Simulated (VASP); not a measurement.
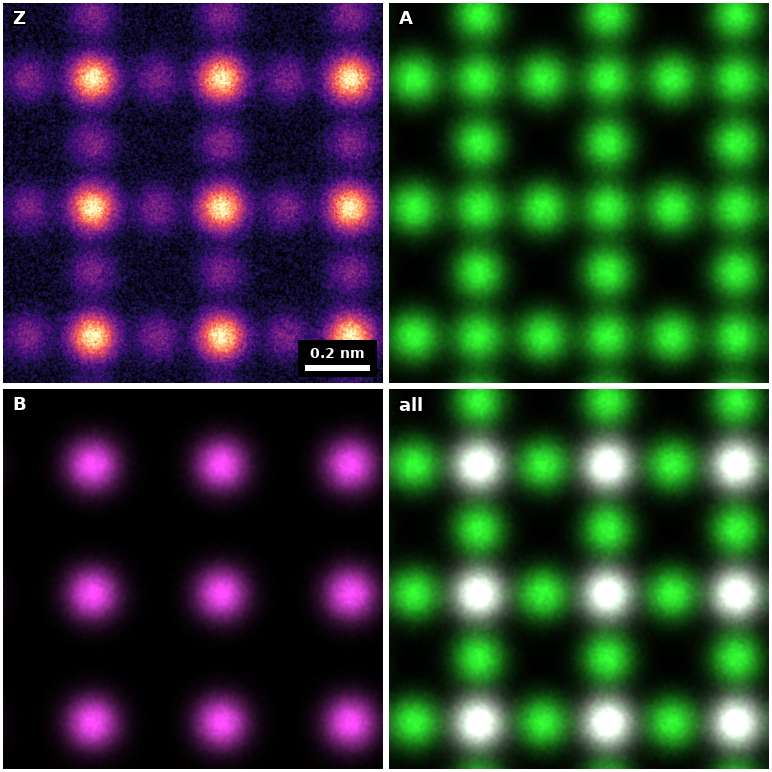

ScF3 (Pm-3m, No. 221) along [001]. Panel Z: The image is simulated as a sum over atoms of Z^1.7, blurred by a 1.03 Å probe (no channelling). The display is stretched by a gamma of 0.65; percentages refer to the linear signal. Shot noise was added. The other panels are simulated element maps (the number of atoms of one element along the beam, blurred by 1.3 Å, with counting noise; each on its own scale, no channelling); the last overlays them. Structure: the geometry relaxed with VASP Kohn-Sham DFT of a periodic cell, PBE, VASP PAW PBE potentials, recommended (VASP 6.6.1).

Space group Pm-3m (No. 221). a = 4.069 Å, b = 4.069 Å, c = 4.069 Å, α = 90.00°, β = 90.00°, γ = 90.00°
```json
{"atom": "Sc", "site": "1a", "symmetry": "m-3m", "x": "0.0000", "y": "0.0000", "z": "0.0000"}
{"atom": "F", "site": "3d", "symmetry": "4/mm.m", "x": "0.0000", "y": "0.0000", "z": "0.5000"}
```

**Which element does each lettered map show?**

A: F, B: Sc. The projected cell (4.07 × 4.07 Å, 90°) holds 3 columns: 2 of F and 1 of Sc + F. Columns shared by several elements: Sc + F.

The PBE cell relaxation behind this (4 atoms in its input) took 78 s of wall time on one MPI rank of Intel Xeon Platinum 8488C (Sapphire Rapids). Launch command: `mpirun -np 1 vasp_std > vasp.out`. The host was shared with other jobs.
